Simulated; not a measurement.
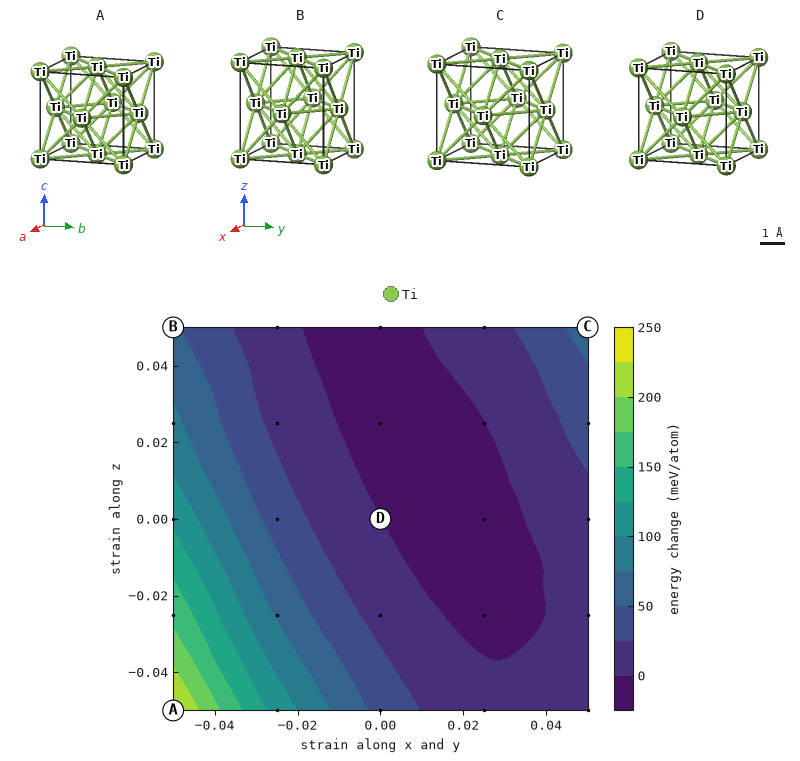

A scan of a crystal of Ti (Fm-3m): the cell is strained equally along x and y and separately along z, with the atoms kept at their fractional coordinates. x, y and z are the Cartesian axes of the input. The map is interpolated between the computed points (dots). The lettered frames are marked on it. The picture is a ball-and-stick view of the conventional cell (4 times the calculation's cell), seen slightly off an axis. Lengths and directions refer to the drawn axes.

Level of theory: DFT r2SCAN, scalar-relativistic, plane waves, PAW. Set-up: plane-wave cutoff 500 eV; k-point mesh 20 × 20 × 20; occupations gaussian; smearing width 0.15 eV; no spin polarisation. Energies (free energies at the smearing named) are counted from the cell as listed in its source, which wasn't relaxed.

Describe the energy landscape.

Answer. In pairs of (strain along x and y; strain along z): the lowest computed points lie at (0.000, 0.025), (0.025, 0.000) (−6.9 meV/atom), the highest at (−0.050, −0.050) (229.2 meV/atom). The valley is tilted: raising the in-plane strain is made harder by raising the strain along z (cross term 0.79 of the geometric mean of the two curvatures). Over the ranges scanned the energy rises more along the first axis, the in-plane strain. The pressure runs from −10.1 GPa at (0.050, 0.050) to 28.8 GPa at (−0.050, −0.050). The frames lie at A (−0.050, −0.050): 229.2 meV/atom, B (−0.050, 0.050): 52.3 meV/atom, C (0.050, 0.050): 59.9 meV/atom, D (0.000, 0.000): 0.0 meV/atom.

Timing: 25 of the runs behind this (r2SCAN single point) needed 6 to 38 s of wall time each (median 27 s), on one thread of Arm Neoverse V2 or Intel Xeon at 2.5 GHz (Skylake/Cascade Lake). Launch command: `dft run input.yaml --threads 1 --pin off --max-ram 2560MiB --backend cpu --events-out ev --progress --plain --runs-dir out`. The hosts were shared, so the times are rough. The program was a development build.
